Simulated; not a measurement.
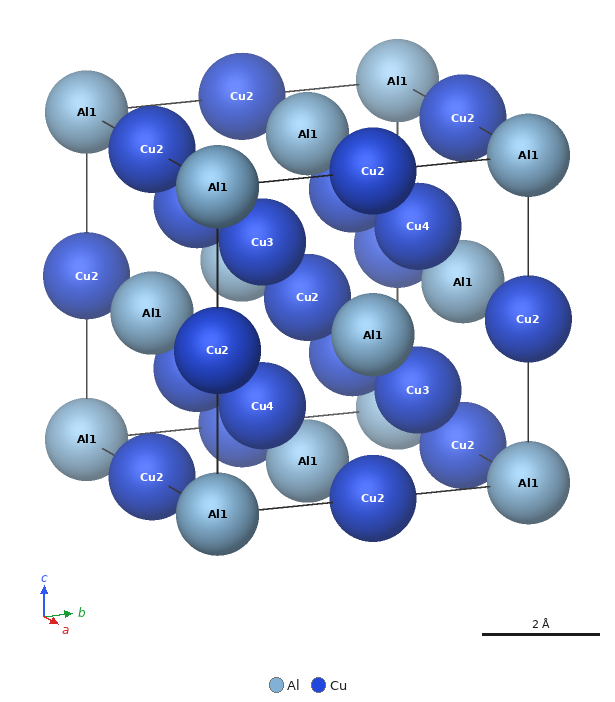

The structure as given in the input (spheres-only view of the cell 4 times as large as that of the calculation, set on its symmetry axes, seen slightly off an axis; atoms are numbered from 1 in the order of the input).

**Geometry relaxation, with input and output: AlCu3 (part 1 of 2)**

The run: geometry relaxation of AlCu3 (4 atoms in the cell). Method and program: DFT r2SCAN, scalar-relativistic, plane waves, PAW, no spin polarisation.

The structure derives from a Materials Project entry. It belongs to a series of runs on one base structure; here: structure listed in a database for this formula (Fm-3m, No. 225). Figures and captions count atoms from 1; the log counts them from 0 in places.

The input:
```yaml
crystal:
  lattice:
    - [0.0, 2.888010988, 2.888010988]
    - [2.888010988, 0.0, 2.888010988]
    - [2.888010988, 2.888010988, 0.0]
  atoms:
    - { symbol: Al, position: [0.0, 0.0, 0.0] }
    - { symbol: Cu, position: [0.5, 0.5, 0.5] }
    - { symbol: Cu, position: [0.25, 0.25, 0.25] }
    - { symbol: Cu, position: [0.75, 0.75, 0.75] }
basis:
  ecutwfc: 500
kpoints:
  mp_grid: { grid: [14, 14, 14] }
hamiltonian:
  xc: r2scan
scf:
  occupations: { method: gaussian, width: 0.1 }
output:
  forces: true
  stress: true
  eigenvalues: true
relax:
  adjacent_minimum: "off"
  f_tol: 0.01
  max_steps: 80
  cell: { stress_tol: 0.05 }
```

Launch command:
```bash
dft run input.yaml --threads 1 --pin off --max-ram 2560MiB --backend cpu --events-out ev --progress --plain --runs-dir out
```

Output:
```
Engine: dft, x86_64-unknown-linux-gnu
Pseudopotentials: kind: paw
Pseudopotential: Al, paw, valence charge 3, recommended cutoff 500 eV (meta_gga), Al.paw
Pseudopotential: Cu, paw, valence charge 19, recommended cutoff 500 eV (meta_gga), Cu.paw
Functional definition: r2SCAN
  parameter k0 = 0.174
  parameter k1 = 0.065
  parameter a1 = 4.9479
  exchange = r2scan_x(k0 = k0, k1 = k1, a1 = a1)
  correlation = r2scan_c
Crystal: 4 atoms, lattice volume = 48.176 Å³
Basis set: ecut = 500 eV, 1243 PW (Γ), exchange–correlation on 120×120×120 points (64 copies of the dense FFT grid, shifted against one another)
Bands: 36, of which v1, the nominal top of the filled ones, is band 30 counted from 1 (29 counted from 0)
Symmetry: 48 space group operations
Space group: Fm-3m (ITA 225), of the structure as read, at distance tolerance 3.6e-5 Å
k-points: 104 of 2744
Non-local potential: Al, projectors of the file, l = 0: 2, l = 1: 2, l = 2: 1
Non-local potential: Cu, projectors of the file, l = 0: 3, l = 1: 2, l = 2: 3, l = 3: 1
PAW form: soft (Blöchl's): semilocal exchange-correlation on the pseudo side does not see the compensation charge
PAW frozen core: Al, regenerated for the run's functional (the file was generated under x = pbe(κ = 0.804, μ = 0.2195149727645171), c = pbe(β = 0.06672455060314922))
PAW frozen core: Cu, regenerated for the run's functional (the file was generated under x = pbe(κ = 0.804, μ = 0.2195149727645171), c = pbe(β = 0.06672455060314922))
PAW one-centre angular grid: Al, 302 points (default); XC on 160 Gauss nodes
PAW one-centre angular grid: Cu, 590 points (default); XC on 160 Gauss nodes
Initial density: superposition of atomic densities (neutral atoms: chi_scale 0, normalization atom), corrected by the library's trained network
Initial wavefunctions: pseudopotential atomic-orbital guess
Functional: x = r2scan, c = r2scan; τ floored in thin density (d = 2e-4 eV/Å³)
SCF iter   1: F=—  HF=-20434.919650 eV  |F-HF|=—  |Δ(HF+E_count)|=         —  Δρ=3.79e-2  dr2=4.19e-1  dr2_τ=7.59e-3  ethr=1.77e-3  ⟨swp⟩=5.0  Hψ=12805  notcnv=0  defer=7
preconditioner: auto → Kerker (q_TF=auto, 2.830 Å⁻¹)  [metal: Δε(μ)=0.040 eV  Ē_g=9.575 eV  σ=0.100 eV  W_gap=0.22  n_scr=14 (ndim 8)  ℏωp=32.1 eV  f_vac=0.000  D(μ)=1.22/eV (n_scr^D=8)]
SCF iter   2: F=—  HF=-20434.893500 eV  |F-HF|=—  |Δ(HF+E_count)|=   2.62e-2  Δρ=1.42e-2  dr2=3.99e-2  dr2_τ=3.56e-3  ethr=6.99e-4  ⟨swp⟩=2.1  Hψ=6795  notcnv=0  defer=144
SCF iter   3: F=—  HF=-20434.861724 eV  |F-HF|=—  |Δ(HF+E_count)|=   3.18e-2  Δρ=8.02e-3  dr2=2.66e-2  dr2_τ=1.13e-4  ethr=6.65e-5  ⟨swp⟩=2.0  Hψ=7029  notcnv=0  defer=144
SCF iter   4: F=—  HF=-20434.855357 eV  |F-HF|=—  |Δ(HF+E_count)|=   6.37e-3  Δρ=3.14e-3  dr2=3.56e-3  dr2_τ=3.28e-5  ethr=4.44e-5  ⟨swp⟩=1.4  Hψ=4705  notcnv=0  defer=144
SCF iter   5: F=—  HF=-20434.854737 eV  |F-HF|=—  |Δ(HF+E_count)|=   6.20e-4  Δρ=1.47e-3  dr2=6.60e-4  dr2_τ=9.35e-6  ethr=5.93e-6  ⟨swp⟩=2.0  Hψ=5229  notcnv=0  defer=144
SCF iter   6: F=—  HF=-20434.855147 eV  |F-HF|=—  |Δ(HF+E_count)|=   4.10e-4  Δρ=6.71e-4  dr2=2.21e-4  dr2_τ=2.01e-6  ethr=1.10e-6  ⟨swp⟩=2.0  Hψ=5161  notcnv=0  defer=144
SCF iter   7: F=—  HF=-20434.855193 eV  |F-HF|=—  |Δ(HF+E_count)|=   4.60e-5  Δρ=2.18e-4  dr2=3.16e-5  dr2_τ=1.94e-7  ethr=3.68e-7  ⟨swp⟩=2.0  Hψ=5458  notcnv=0  defer=144
SCF iter   8: F=—  HF=-20434.855174 eV  |F-HF|=—  |Δ(HF+E_count)|=   1.96e-5  Δρ=5.44e-5  dr2=1.40e-6  dr2_τ=9.16e-9  ethr=5.26e-8  ⟨swp⟩=2.0  Hψ=5427  notcnv=0  defer=144
SCF iter   9: F=-20434.855173 eV  HF=-20434.855173 eV  |F-HF|=6.18e-8  |Δ(HF+E_count)|=   3.53e-7  Δρ=1.67e-5  dr2=8.57e-8  dr2_τ=3.66e-10  ethr=1.67e-10  ⟨swp⟩=6.5  Hψ=16169  notcnv=0
SCF 1 converged in 9 iterations: F = -20434.855173 eV  dr2 = 8.57e-8
  greatest PAW one-centre occupation: 1.000 electrons in one spin orbital (limit 2), on the Cu atom at site 1 (counted from 0), in its partial waves of l = 0
relax step   1: F+E_penalty+E_count = -20434.85517320 eV  Δ(F+E_penalty+E_count) = +0.000e0 eV  max|allowed force component| = 6.939e-18 eV/Å  Δτ_max = 0.0000 Å  P = +0.463 GPa  Ω = 48.176 Å³  (9 SCF iters, dr2 threshold 1.00e-7 eV, accepted)
Crystal: 4 atoms, lattice volume = 48.261 Å³
Initial density: handed on by an earlier stage of this run
Initial wavefunctions: those handed on with the density
iter 1 solved again at ethr=3.61e-7 eV; its pass at ethr=3.10e-3 eV (dr2=2.17e-4 eV) is discarded
SCF iter   1: F=—  HF=-20434.855194 eV  |F-HF|=—  |Δ(HF+E_count)|=         —  Δρ=7.83e-4  dr2=1.92e-4  dr2_τ=1.06e-4  ethr=3.61e-7  ⟨swp⟩=1.1  Hψ=12460  notcnv=0
preconditioner: auto → Kerker (q_TF=auto, 2.829 Å⁻¹)  [metal: Δε(μ)=0.021 eV  Ē_g=9.335 eV  σ=0.100 eV  W_gap=0.12  n_scr=14 (ndim 8)  ℏωp=32.1 eV  f_vac=0.003  D(μ)=1.32/eV (n_scr^D=14)]
SCF iter   2: F=—  HF=-20434.855335 eV  |F-HF|=—  |Δ(HF+E_count)|=   1.41e-4  Δρ=4.67e-4  dr2=4.06e-5  dr2_τ=1.62e-6  ethr=3.19e-7  ⟨swp⟩=2.8  Hψ=6640  notcnv=0
SCF iter   3: F=—  HF=-20434.855315 eV  |F-HF|=—  |Δ(HF+E_count)|=   1.94e-5  Δρ=9.45e-5  dr2=5.55e-6  dr2_τ=3.06e-8  ethr=6.76e-8  ⟨swp⟩=2.4  Hψ=6113  notcnv=0
SCF iter   4: F=—  HF=-20434.855315 eV  |F-HF|=—  |Δ(HF+E_count)|=   6.60e-7  Δρ=4.41e-5  dr2=7.65e-7  dr2_τ=1.05e-8  ethr=9.25e-9  ⟨swp⟩=2.0  Hψ=5396  notcnv=0
SCF iter   5: F=—  HF=-20434.855316 eV  |F-HF|=—  |Δ(HF+E_count)|=   1.20e-6  Δρ=1.01e-4  dr2=2.83e-6  dr2_τ=1.30e-8  ethr=6.67e-10  ⟨swp⟩=5.2  Hψ=15061  notcnv=0  recentre
SCF iter   6: F=-20434.855315 eV  HF=-20434.855315 eV  |F-HF|=1.95e-7  |Δ(HF+E_count)|=   4.34e-7  Δρ=4.34e-5  dr2=3.79e-7  dr2_τ=6.89e-10  ethr=6.67e-10  ⟨swp⟩=2.3  Hψ=13291  notcnv=0
SCF 2 converged in 6 iterations: F = -20434.855315 eV  dr2 = 3.79e-7
relax step   2: F+E_penalty+E_count = -20434.85531518 eV  Δ(F+E_penalty+E_count) = -1.420e-4 eV  max|allowed force component| = 9.946e-17 eV/Å  Δτ_max = 0.0000 Å  P = +0.190 GPa  Ω = 48.261 Å³  energy of the carried Pulay correction = -3.278e-5 eV  (6 SCF iters, dr2 threshold 4.00e-7 eV, accepted)
Crystal: 4 atoms, lattice volume = 48.321 Å³
iter 1 solved again at ethr=1.59e-7 eV; its pass at ethr=3.10e-3 eV (dr2=9.54e-5 eV) is discarded
SCF iter   1: F=—  HF=-20434.855272 eV  |F-HF|=—  |Δ(HF+E_count)|=         —  Δρ=5.08e-4  dr2=8.43e-5  dr2_τ=5.17e-5  ethr=1.59e-7  ⟨swp⟩=1.5  Hψ=12908  notcnv=0
preconditioner: auto → Kerker (q_TF=auto, 2.829 Å⁻¹)  [metal: Δε(μ)=0.021 eV  Ē_g=9.325 eV  σ=0.100 eV  W_gap=0.12  n_scr=14 (ndim 8)  ℏωp=32.1 eV  f_vac=0.003  D(μ)=1.32/eV (n_scr^D=14)]
SCF iter   2: F=—  HF=-20434.855337 eV  |F-HF|=—  |Δ(HF+E_count)|=   6.54e-5  Δρ=3.28e-4  dr2=1.97e-5  dr2_τ=7.10e-7  ethr=1.40e-7  ⟨swp⟩=2.6  Hψ=6429  notcnv=0
SCF iter   3: F=—  HF=-20434.855328 eV  |F-HF|=—  |Δ(HF+E_count)|=   8.72e-6  Δρ=6.58e-5  dr2=2.60e-6  dr2_τ=1.36e-8  ethr=3.29e-8  ⟨swp⟩=2.0  Hψ=5556  notcnv=0
SCF iter   4: F=—  HF=-20434.855328 eV  |F-HF|=—  |Δ(HF+E_count)|=   5.29e-8  Δρ=3.38e-5  dr2=4.04e-7  dr2_τ=6.56e-9  ethr=4.34e-9  ⟨swp⟩=2.0  Hψ=5482  notcnv=0
SCF iter   5: F=—  HF=-20434.855329 eV  |F-HF|=—  |Δ(HF+E_count)|=   6.31e-7  Δρ=7.43e-5  dr2=1.53e-6  dr2_τ=7.04e-9  ethr=1.51e-10  ⟨swp⟩=5.4  Hψ=15233  notcnv=0  recentre
SCF iter   6: F=—  HF=-20434.855329 eV  |F-HF|=—  |Δ(HF+E_count)|=   2.38e-7  Δρ=3.32e-5  dr2=2.24e-7  dr2_τ=4.28e-10  ethr=6.74e-10  ⟨swp⟩=2.0  Hψ=5923  notcnv=0
SCF iter   7: F=-20434.855329 eV  HF=-20434.855329 eV  |F-HF|=2.55e-8  |Δ(HF+E_count)|=   3.48e-9  Δρ=1.32e-5  dr2=4.13e-8  dr2_τ=1.23e-10  ethr=1.51e-10  ⟨swp⟩=4.0  Hψ=12001  notcnv=0
SCF 3 converged in 7 iterations: F = -20434.855329 eV  dr2 = 4.13e-8
relax step   3: F+E_penalty+E_count = -20434.85532870 eV  Δ(F+E_penalty+E_count) = -1.352e-5 eV  max|allowed force component| = 9.252e-17 eV/Å  Δτ_max = 0.0000 Å  P = +0.002 GPa  Ω = 48.321 Å³  energy of the carried Pulay correction = -5.571e-5 eV  (7 SCF iters, dr2 threshold 9.05e-8 eV, accepted)
Initial wavefunctions: pseudopotential atomic-orbital guess (no wavefunctions were taken with the density)
iter 1 solved again at ethr=3.55e-9 eV; its pass at ethr=3.10e-3 eV (dr2=2.13e-6 eV) is discarded
SCF iter   1: F=—  HF=-20434.855390 eV  |F-HF|=—  |Δ(HF+E_count)|=         —  Δρ=9.95e-6  dr2=2.17e-8  dr2_τ=7.63e-9  ethr=3.55e-9  ⟨swp⟩=3.7  Hψ=23798  notcnv=0
preconditioner: auto → Kerker (q_TF=auto, 2.829 Å⁻¹)  [metal: Δε(μ)=0.022 eV  Ē_g=9.322 eV  σ=0.100 eV  W_gap=0.12  n_scr=14 (ndim 8)  ℏωp=32.1 eV  f_vac=0.003  D(μ)=1.32/eV (n_scr^D=14)]
SCF iter   2: F=—  HF=-20434.855390 eV  |F-HF|=—  |Δ(HF+E_count)|=   7.99e-9  Δρ=1.25e-5  dr2=5.70e-8  dr2_τ=6.37e-10  ethr=3.62e-11  ⟨swp⟩=2.0  Hψ=6853  notcnv=0
SCF iter   3: F=—  HF=-20434.855390 eV  |F-HF|=—  |Δ(HF+E_count)|=   5.10e-9  Δρ=3.35e-6  dr2=7.88e-9  dr2_τ=2.35e-10  ethr=3.62e-11  ⟨swp⟩=2.0  Hψ=5450  notcnv=0
SCF iter   4: F=—  HF=-20434.855390 eV  |F-HF|=—  |Δ(HF+E_count)|=  3.27e-11  Δρ=3.12e-6  dr2=3.08e-9  dr2_τ=2.66e-11  ethr=1.31e-11  ⟨swp⟩=2.0  Hψ=5604  notcnv=0
SCF iter   5: F=—  HF=-20434.855390 eV  |F-HF|=—  |Δ(HF+E_count)|=  1.46e-11  Δρ=1.87e-6  dr2=1.14e-9  dr2_τ=1.06e-11  ethr=5.13e-12  ⟨swp⟩=2.0  Hψ=5429  notcnv=0
SCF iter   6: F=—  HF=-20434.855390 eV  |F-HF|=—  |Δ(HF+E_count)|=  1.46e-11  Δρ=7.05e-7  dr2=2.22e-10  dr2_τ=2.47e-12  ethr=1.91e-12  ⟨swp⟩=2.1  Hψ=4586  notcnv=0
SCF iter   7: F=-20434.855390 eV  HF=-20434.855390 eV  |F-HF|=2.55e-11  |Δ(HF+E_count)|=  4.37e-11  Δρ=2.15e-7  dr2=2.12e-11  dr2_τ=2.31e-13  ethr=1.00e-12  ⟨swp⟩=3.0  Hψ=12949  notcnv=0
SCF 4 converged in 7 iterations: F = -20434.855390 eV  dr2 = 2.12e-11
relax step   4: F+E_penalty+E_count = -20434.85539038 eV  Δ(F+E_penalty+E_count) = -6.169e-5 eV  max|allowed force component| = 1.018e-16 eV/Å  Δτ_max = 0.0000 Å  P = +0.004 GPa  Ω = 48.321 Å³  stress off target by 4.19e-3 GPa  SCF on the basis re-selected at this cell (its energy is not comparable with the rows above)  (7 SCF iters)
```

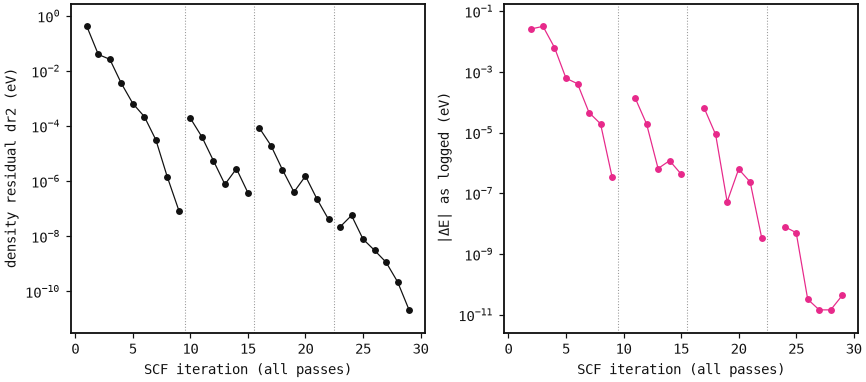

Convergence of the self-consistent field: density residual dr2 and size of the energy change against the SCF iteration. The dotted lines part the SCF passes of the relaxation: geometry steps, rejected trials and re-solves on a re-selected basis. The passes take 9, 6, 7 and 7 iterations.

Run time: the r2SCAN cell relaxation behind this (4 atoms in its input) needed 91 s of wall time on one thread of Intel Xeon Platinum 8488C (Sapphire Rapids), with a peak memory of 0.61 GiB. The host was shared, so the time is rough. The program was a development build.
